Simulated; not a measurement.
## Geometry relaxation of ScAl16Ga15P32 (part 1 of 2)

The run: geometry relaxation of ScAl16Ga15P32 (defect cell, 64 atoms in the cell). Method and program: DFT PBE, scalar-relativistic, plane waves, PAW, no spin polarisation.

The structure derives from a Materials Project entry. It belongs to a series of runs on one base structure; here: Sc on a Ga site (a), charge +0, atoms relaxed at the host's cell.

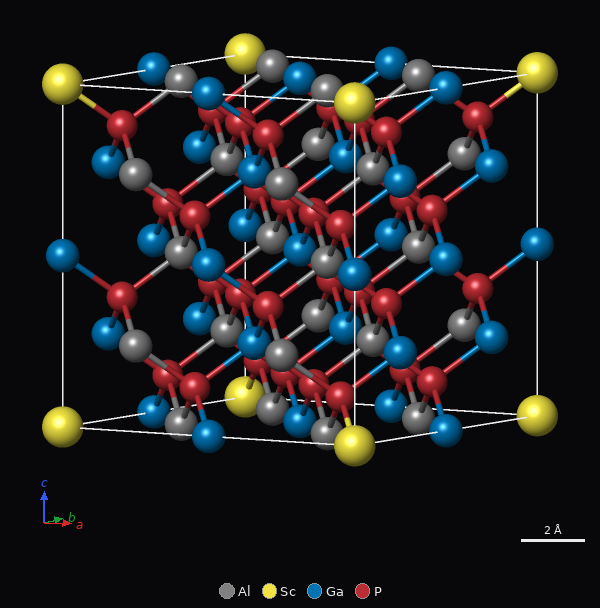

Figure 1. The input geometry (ball-and-stick view of the cell of the calculation, seen at an oblique angle). An atom can appear more than once, as a periodic image. Near neighbours in the periodic cell (some may lie outside the picture): Al has 4 P at 2.38 Å; Sc has 4 P at 2.39 Å; Ga has 4 P at 2.39 Å; P has 2 Al at 2.38 Å and 2 Ga at 2.39 Å; P has 2 Al at 2.38 Å, 1 Ga at 2.39 Å and 1 Sc at 2.39 Å.

The input:
```yaml
crystal:
  lattice:
    - [0.0, 0.0, 11.0039998837]
    - [7.7921502988, -7.7921502988, 0.0]
    - [7.7921502988, 7.7921502988, 0.0]
  atoms:
    - { symbol: Al, position: [0.25, 0.0, 0.25] }
    - { symbol: Al, position: [0.75, 0.0, 0.25] }
    - { symbol: Al, position: [0.25, 0.5, 0.25] }
    - { symbol: Al, position: [0.75, 0.5, 0.25] }
    - { symbol: Al, position: [0.25, 0.25, 0.5] }
    - { symbol: Al, position: [0.75, 0.25, 0.5] }
    - { symbol: Al, position: [0.25, 0.0, 0.75] }
    - { symbol: Al, position: [0.75, 0.0, 0.75] }
    - { symbol: Al, position: [0.25, 0.75, 0.5] }
    - { symbol: Al, position: [0.75, 0.75, 0.5] }
    - { symbol: Al, position: [0.25, 0.5, 0.75] }
    - { symbol: Al, position: [0.75, 0.5, 0.75] }
    - { symbol: Al, position: [0.25, 0.25, 0.0] }
    - { symbol: Al, position: [0.75, 0.25, 0.0] }
    - { symbol: Al, position: [0.25, 0.75, 0.0] }
    - { symbol: Al, position: [0.75, 0.75, 0.0] }
    - { symbol: Sc, position: [0.0, 0.0, 0.0] }
    - { symbol: Ga, position: [0.5, 0.0, 0.0] }
    - { symbol: Ga, position: [0.0, 0.5, 0.0] }
    - { symbol: Ga, position: [0.5, 0.5, 0.0] }
    - { symbol: Ga, position: [0.0, 0.25, 0.25] }
    - { symbol: Ga, position: [0.5, 0.25, 0.25] }
    - { symbol: Ga, position: [0.0, 0.0, 0.5] }
    - { symbol: Ga, position: [0.5, 0.0, 0.5] }
    - { symbol: Ga, position: [0.0, 0.75, 0.25] }
    - { symbol: Ga, position: [0.5, 0.75, 0.25] }
    - { symbol: Ga, position: [0.0, 0.5, 0.5] }
    - { symbol: Ga, position: [0.5, 0.5, 0.5] }
    - { symbol: Ga, position: [0.0, 0.25, 0.75] }
    - { symbol: Ga, position: [0.5, 0.25, 0.75] }
    - { symbol: Ga, position: [0.0, 0.75, 0.75] }
    - { symbol: Ga, position: [0.5, 0.75, 0.75] }
    - { symbol: P, position: [0.1255782759, 0.125, 0.375] }
    - { symbol: P, position: [0.6255782759, 0.125, 0.375] }
    - { symbol: P, position: [0.1255782759, 0.625, 0.375] }
    - { symbol: P, position: [0.6255782759, 0.625, 0.375] }
    - { symbol: P, position: [0.1255782759, 0.375, 0.625] }
    - { symbol: P, position: [0.6255782759, 0.375, 0.625] }
    - { symbol: P, position: [0.1255782759, 0.125, 0.875] }
    - { symbol: P, position: [0.6255782759, 0.125, 0.875] }
    - { symbol: P, position: [0.1255782759, 0.875, 0.625] }
    - { symbol: P, position: [0.6255782759, 0.875, 0.625] }
    - { symbol: P, position: [0.1255782759, 0.625, 0.875] }
    - { symbol: P, position: [0.6255782759, 0.625, 0.875] }
    - { symbol: P, position: [0.1255782759, 0.375, 0.125] }
    - { symbol: P, position: [0.6255782759, 0.375, 0.125] }
    - { symbol: P, position: [0.1255782759, 0.875, 0.125] }
    - { symbol: P, position: [0.6255782759, 0.875, 0.125] }
    - { symbol: P, position: [0.3744217241, 0.125, 0.125] }
    - { symbol: P, position: [0.8744217241, 0.125, 0.125] }
    - { symbol: P, position: [0.3744217241, 0.625, 0.125] }
    - { symbol: P, position: [0.8744217241, 0.625, 0.125] }
    - { symbol: P, position: [0.3744217241, 0.375, 0.375] }
    - { symbol: P, position: [0.8744217241, 0.375, 0.375] }
    - { symbol: P, position: [0.3744217241, 0.125, 0.625] }
    - { symbol: P, position: [0.8744217241, 0.125, 0.625] }
    - { symbol: P, position: [0.3744217241, 0.875, 0.375] }
    - { symbol: P, position: [0.8744217241, 0.875, 0.375] }
    - { symbol: P, position: [0.3744217241, 0.625, 0.625] }
    - { symbol: P, position: [0.8744217241, 0.625, 0.625] }
    - { symbol: P, position: [0.3744217241, 0.375, 0.875] }
    - { symbol: P, position: [0.8744217241, 0.375, 0.875] }
    - { symbol: P, position: [0.3744217241, 0.875, 0.875] }
    - { symbol: P, position: [0.8744217241, 0.875, 0.875] }
  host:
    lattice:
      - [3.8960751494, 0.0, 0.0]
      - [0.0, 3.8960751494, 0.0]
      - [0.0, 0.0, 5.5019999418]
    atoms:
      - { symbol: Al, position: [0.5, 0.5, 0.5] }
      - { symbol: Ga, position: [0.0, 0.0, 0.0] }
      - { symbol: P, position: [0.0, 0.5, 0.2511565517] }
      - { symbol: P, position: [0.5, 0.0, 0.7488434483] }
basis:
  ecutwfc: 420
  xc_grid: 2
kpoints:
  mp_grid: { grid: [1, 1, 1], shift: [0.0, 0.0, 0.0] }
hamiltonian:
  xc: pbe
scf:
  occupations: { method: gaussian, width: 0.01 }
output:
  forces: true
  stress: false
  eigenvalues: true
  charged_corrections:
    defect_position: [0.0, 0.0, 0.0]
    epsilon: [[11.5754, 0.0, 0.0], [0.0, 11.5754, 0.0], [0.0, 0.0, 11.6347]]
relax:
  adjacent_minimum: "off"
  f_tol: 0.025
  max_steps: 45
```

Run on 4 threads of Intel Xeon (Granite Rapids), 32 GiB of memory available, shared host.

Launch command:
```bash
dft run input.yaml --threads 4 --pin off --max-ram 10240MiB --backend cpu --events-out ev --progress --plain --runs-dir out
```

What the program printed:
```
Engine: dft, x86_64-unknown-linux-gnu
Pseudopotentials: kind: paw
Pseudopotential: Al, paw, valence charge 3, recommended cutoff 420 eV (normal), Al.paw
Pseudopotential: Sc, paw, valence charge 11, recommended cutoff 420 eV (normal), Sc.paw
Pseudopotential: Ga, paw, valence charge 13, recommended cutoff 420 eV (normal), Ga.paw
Pseudopotential: P, paw, valence charge 5, recommended cutoff 420 eV (normal), P.paw
Functional definition: PBE
  parameter kappa = 0.804
  parameter beta = 0.06672455060314922
  exchange = pbe_x(kappa = kappa, mu = beta*pi^2/3)
  correlation = pbe_c(beta = beta)
Crystal: 64 atoms, lattice volume = 1336.273 Å³
Basis set: ecut = 420 eV, 26041 PW (Γ), exchange–correlation on 150×150×150 points (8 copies of the dense FFT grid, shifted against one another)
Bands: 271, of which v1, the nominal top of the filled ones, is band 207 counted from 1 (206 counted from 0)
Symmetry: 8 space group operations
Space group: P-42m (ITA 111), of the structure as read, at distance tolerance 1.1e-4 Å
k-points: 1
Non-local potential: Al, projectors of the file, l = 0: 2, l = 1: 2, l = 2: 1
Non-local potential: Sc, projectors of the file, l = 0: 3, l = 1: 2, l = 2: 3, l = 3: 1
Non-local potential: Ga, projectors of the file, l = 0: 2, l = 1: 2, l = 2: 3, l = 3: 1
Non-local potential: P, projectors of the file, l = 0: 2, l = 1: 2, l = 2: 2
PAW form: soft (Blöchl's): semilocal exchange-correlation on the pseudo side does not see the compensation charge
PAW one-centre angular grid: Al, 110 points (default); XC on 64 Gauss nodes
PAW one-centre angular grid: Sc, 590 points (default); XC on 64 Gauss nodes
PAW one-centre angular grid: Ga, 590 points (default); XC on 64 Gauss nodes
PAW one-centre angular grid: P, 110 points (default); XC on 64 Gauss nodes
Initial density: superposition of atomic densities (neutral atoms: chi_scale 0, normalization atom), corrected by the library's trained network
Initial wavefunctions: pseudopotential atomic-orbital guess
Functional: x = pbe(κ = 0.804, μ = 0.2195149727645171), c = pbe(β = 0.06672455060314922)
SCF iter   1: F=—  HF=-91693.283397 eV  |F-HF|=—  |Δ(HF+E_count)|=         —  Δρ=1.39e-3  dr2=5.08e-2  ethr=1.77e-3  ⟨swp⟩=8.0  Hψ=1360  notcnv=0  defer=19
preconditioner: auto → Resta (q_TF=auto, 2.244 Å⁻¹)  ε∞=4.0  [insulator: Δε(μ)=1.580 eV  Ē_g=11.907 eV  σ=0.010 eV  W_gap=1.00  n_scr=250 (ndim 8)  ℏωp=20.5 eV  f_vac=0.000  D(μ)=0.00/eV (n_scr^D=0)  ε∞_Penn≈4.0]
SCF iter   2: F=—  HF=-91693.280064 eV  |F-HF|=—  |Δ(HF+E_count)|=   3.33e-3  Δρ=8.36e-4  dr2=1.82e-2  ethr=1.23e-5  ⟨swp⟩=3.0  Hψ=420  notcnv=0  defer=58
SCF iter   3: F=—  HF=-91693.278424 eV  |F-HF|=—  |Δ(HF+E_count)|=   1.64e-3  Δρ=2.36e-4  dr2=1.41e-3  ethr=4.39e-6  ⟨swp⟩=2.0  Hψ=347  notcnv=0  defer=58
SCF iter   4: F=—  HF=-91693.277402 eV  |F-HF|=—  |Δ(HF+E_count)|=   1.02e-3  Δρ=9.41e-5  dr2=1.80e-4  ethr=3.42e-7  ⟨swp⟩=2.0  Hψ=416  notcnv=0  defer=58
SCF iter   5: F=—  HF=-91693.277433 eV  |F-HF|=—  |Δ(HF+E_count)|=   3.11e-5  Δρ=5.68e-5  dr2=2.94e-5  ethr=4.34e-8  ⟨swp⟩=2.0  Hψ=416  notcnv=0  defer=58
SCF iter   6: F=-91693.277406 eV  HF=-91693.277405 eV  |F-HF|=1.25e-6  |Δ(HF+E_count)|=   2.82e-5  Δρ=1.27e-5  dr2=2.84e-6  ethr=3.77e-9  ⟨swp⟩=30.0  Hψ=2223  notcnv=0
SCF 1 converged in 6 iterations: F = -91693.277406 eV  dr2 = 2.84e-6
  greatest PAW one-centre occupation: 0.998 electrons in one spin orbital (limit 2), on the Sc atom at site 16 (counted from 0), in its partial waves of l = 0
relax step   1: F+E_penalty+E_count = -91693.27740624 eV  Δ(F+E_penalty+E_count) = +0.000e0 eV  max|allowed force component| = 1.340e0 eV/Å  Δτ_max = 0.0000 Å  (6 SCF iters, dr2 threshold 1.56e-5 eV, accepted)
Initial density: handed on by an earlier stage of this run
Initial wavefunctions: those handed on with the density
iter 1 solved again at ethr=2.21e-4 eV; its pass at ethr=3.10e-3 eV (dr2=9.16e-1 eV) is discarded
SCF iter   1: F=—  HF=-91693.865318 eV  |F-HF|=—  |Δ(HF+E_count)|=         —  Δρ=5.06e-3  dr2=9.22e-1  ethr=2.21e-4  ⟨swp⟩=2.0  Hψ=842  notcnv=0  defer=58
preconditioner: auto → Resta (q_TF=auto, 2.244 Å⁻¹)  ε∞=3.9  [insulator: Δε(μ)=1.623 eV  Ē_g=11.936 eV  σ=0.010 eV  W_gap=1.00  n_scr=250 (ndim 8)  ℏωp=20.5 eV  f_vac=0.000  D(μ)=0.00/eV (n_scr^D=0)  ε∞_Penn≈3.9]
SCF iter   2: F=—  HF=-91693.735807 eV  |F-HF|=—  |Δ(HF+E_count)|=   1.30e-1  Δρ=2.32e-3  dr2=1.53e-1  ethr=2.21e-4  ⟨swp⟩=3.0  Hψ=297  notcnv=0  defer=58
SCF iter   3: F=—  HF=-91693.709451 eV  |F-HF|=—  |Δ(HF+E_count)|=   2.64e-2  Δρ=4.13e-4  dr2=2.86e-3  ethr=3.71e-5  ⟨swp⟩=4.0  Hψ=473  notcnv=0  defer=58
SCF iter   4: F=—  HF=-91693.708909 eV  |F-HF|=—  |Δ(HF+E_count)|=   5.42e-4  Δρ=1.17e-4  dr2=1.68e-4  ethr=6.91e-7  ⟨swp⟩=2.0  Hψ=481  notcnv=0  defer=58
iter 5 did not close the SCF: its close was put off for the readings that it lacked (scf_convergence_deferred on its scf_iter line)
SCF iter   5: F=-91693.708844 eV  HF=-91693.708890 eV  |F-HF|=4.59e-5  |Δ(HF+E_count)|=   1.89e-5  Δρ=5.51e-5  dr2=3.71e-5  ethr=4.07e-8  ⟨swp⟩=2.0  Hψ=416  notcnv=0  defer=58
SCF iter   6: F=-91693.708885 eV  HF=-91693.708881 eV  |F-HF|=4.57e-6  |Δ(HF+E_count)|=   9.82e-6  Δρ=1.65e-5  dr2=5.27e-6  ethr=8.97e-9  ⟨swp⟩=20.0  Hψ=1654  notcnv=0
SCF 2 converged in 6 iterations: F = -91693.708885 eV  dr2 = 5.27e-6
relax step   2: F+E_penalty+E_count = -91693.70888510 eV  Δ(F+E_penalty+E_count) = -4.315e-1 eV  max|allowed force component| = 9.552e-2 eV/Å  Δτ_max = 0.1357 Å  (6 SCF iters, dr2 threshold 1.00e-4 eV, accepted)
SCF iter   1: F=—  HF=-91693.722496 eV  |F-HF|=—  |Δ(HF+E_count)|=         —  Δρ=6.33e-4  dr2=5.59e-3  ethr=5.53e-5  ⟨swp⟩=4.0  Hψ=441  notcnv=0  defer=58
preconditioner: auto → Resta (q_TF=auto, 2.244 Å⁻¹)  ε∞=4.0  [insulator: Δε(μ)=1.563 eV  Ē_g=11.893 eV  σ=0.010 eV  W_gap=1.00  n_scr=250 (ndim 8)  ℏωp=20.5 eV  f_vac=0.000  D(μ)=0.00/eV (n_scr^D=0)  ε∞_Penn≈4.0]
SCF iter   2: F=—  HF=-91693.721719 eV  |F-HF|=—  |Δ(HF+E_count)|=   7.77e-4  Δρ=3.31e-4  dr2=1.43e-3  ethr=1.35e-6  ⟨swp⟩=2.0  Hψ=385  notcnv=0  defer=58
SCF iter   3: F=—  HF=-91693.721556 eV  |F-HF|=—  |Δ(HF+E_count)|=   1.64e-4  Δρ=4.84e-5  dr2=4.62e-5  ethr=3.46e-7  ⟨swp⟩=2.0  Hψ=291  notcnv=0  defer=58
SCF iter   4: F=—  HF=-91693.721083 eV  |F-HF|=—  |Δ(HF+E_count)|=   4.73e-4  Δρ=2.06e-5  dr2=4.65e-6  ethr=1.12e-8  ⟨swp⟩=2.0  Hψ=416  notcnv=0  defer=58
SCF iter   5: F=—  HF=-91693.721080 eV  |F-HF|=—  |Δ(HF+E_count)|=   2.99e-6  Δρ=7.87e-6  dr2=8.30e-7  ethr=1.12e-9  ⟨swp⟩=2.0  Hψ=416  notcnv=0  defer=58
SCF iter   6: F=-91693.721080 eV  HF=-91693.721080 eV  |F-HF|=5.51e-8  |Δ(HF+E_count)|=   9.58e-8  Δρ=2.17e-6  dr2=9.03e-8  ethr=2.42e-11  ⟨swp⟩=17.0  Hψ=1743  notcnv=0
SCF 3 converged in 6 iterations: F = -91693.721080 eV  dr2 = 9.03e-8
relax step   3: F+E_penalty+E_count = -91693.72107969 eV  Δ(F+E_penalty+E_count) = -1.219e-2 eV  max|allowed force component| = 1.653e-2 eV/Å  Δτ_max = 0.0093 Å  (6 SCF iters, accepted)
```

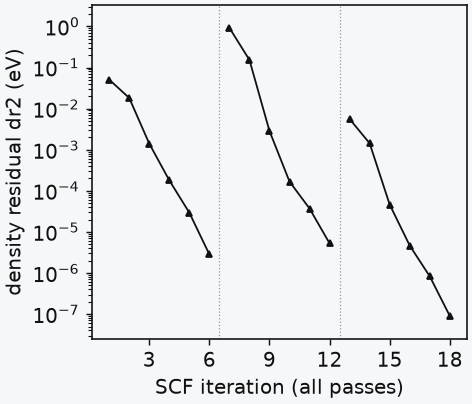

Figure 2. Convergence of the self-consistent field: density residual dr2 against the SCF iteration. The dotted lines part the SCF passes of the relaxation: geometry steps, rejected trials and re-solves on a re-selected basis. The passes take 6, 6 and 6 iterations.

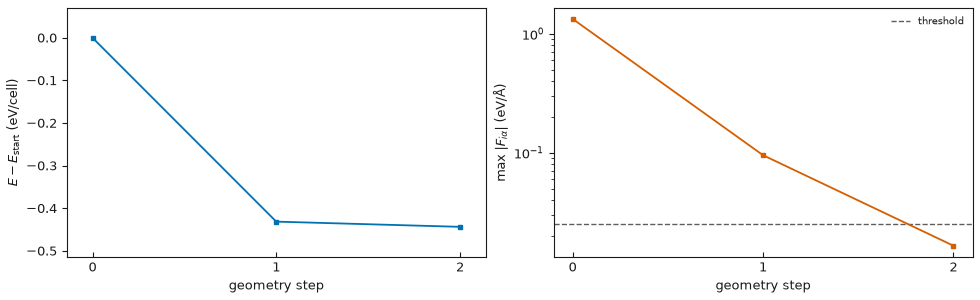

Figure 3. Progress of the relaxation, step by step (the first geometry is step 0 here and step 1 in the log).

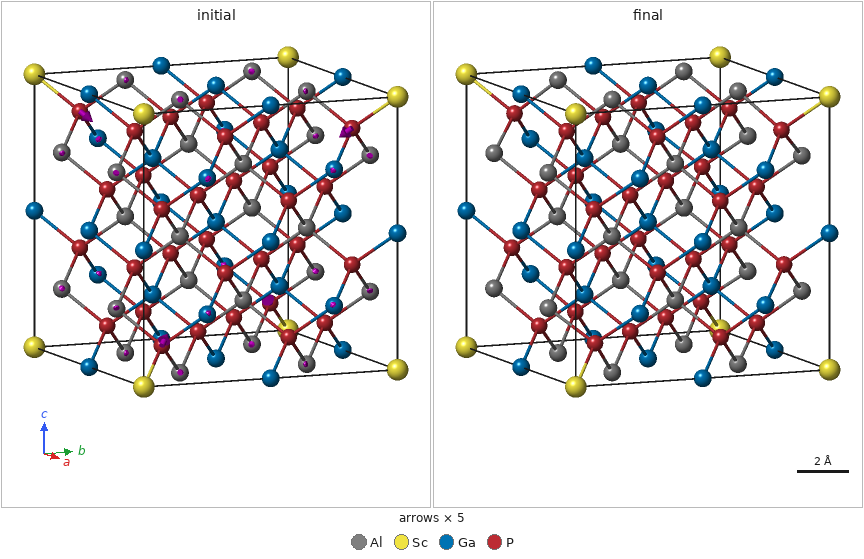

Figure 4. Before (left) and after (right) the relaxation, at one scale (ball-and-stick view of the cell of the calculation, seen slightly off an axis). The pink arrows give the displacements, magnified 5 times. The energy falls by 0.444 eV per cell of the calculation in 2 geometry steps. The largest force component goes from 1.3 to 0.017 eV/Å. The largest moves, 0.14 Å, are those of P39, P47, P50 and P64. Largest moves by element: P 0.14 Å, Ga 0.04 Å, Al 0.03 Å. Sc stays in place. The lattice vectors keep their values. Among the contacts that change: Sc17–P39 2.388 → 2.526 Å, Al13–P39 2.381 → 2.365 Å, Ga27–P35 2.388 → 2.374 Å, Ga20–P44 2.388 → 2.375 Å. Among the angles that change: P35–Ga25–P47 109.3° → 106.2°, P46–Al14–P50 109.3° → 106.5°, Al1–P47–Sc17 109.4° → 106.8°. (Atoms are counted from 1 in the order of the input.)
